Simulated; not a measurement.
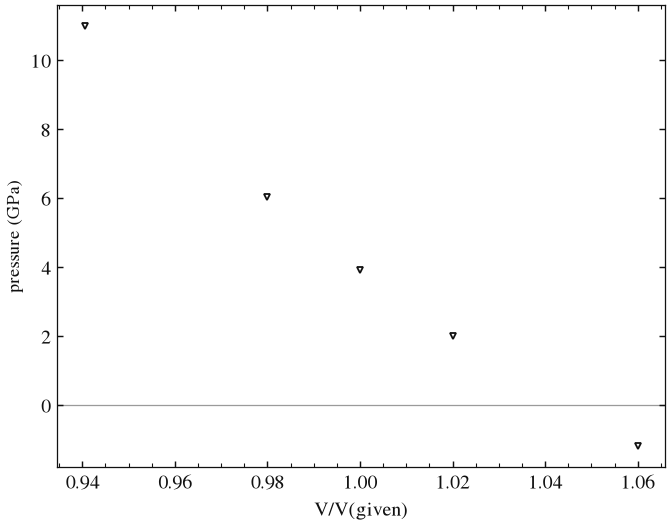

The figure shows the pressure against V/V(given) for MgAu, space group Pm-3m (No. 221).

The given structure:
```xyz
2
Lattice="3.2590 0.0000 0.0000 0.0000 3.2590 0.0000 0.0000 0.0000 3.2590" Properties=species:S:1:pos:R:3 pbc="T T T"
Mg    1.6295    1.6295    1.6295
Au    0.0000    0.0000    0.0000
```

How it was computed, with an electronic-structure code: periodic Kohn-Sham DFT of a crystal at fixed atoms, scaled to the stated factor times the given cell; pressure positive in compression. Level: PBE, no spin-orbit coupling.

```json
{"setting": "method", "value": "frozen-core PAW"}
{"setting": "relativity", "value": "scalar"}
{"setting": "k mesh", "value": "11×11×11"}
{"setting": "occupations", "value": "Fermi–Dirac"}
{"setting": "smearing width", "value": "0.05 eV"}
{"setting": "wave cutoff", "value": "420 eV"}
{"setting": "PAW set", "value": "soft_2"}
```

V(given) is 17.31 Å³/atom.

> Read off the course of the pressure.

It falls from 11.0 GPa at V/V(given) 0.941 to −1.2 GPa at 1.060, and changes sign near 1.045.

> What does the calculation give for the volume at zero pressure from a fit of the pressures?

18.1 Å³/atom.

> What does the calculation give for the bulk modulus from that fit?

81 GPa.

Caveats: no spin-orbit coupling on heavy atoms.

Cost: 5 timed runs behind this (inputs of 2 atoms) needed 3 to 15 s of wall time each (median 3 s), on one thread (processor not recorded). The program was a development build.
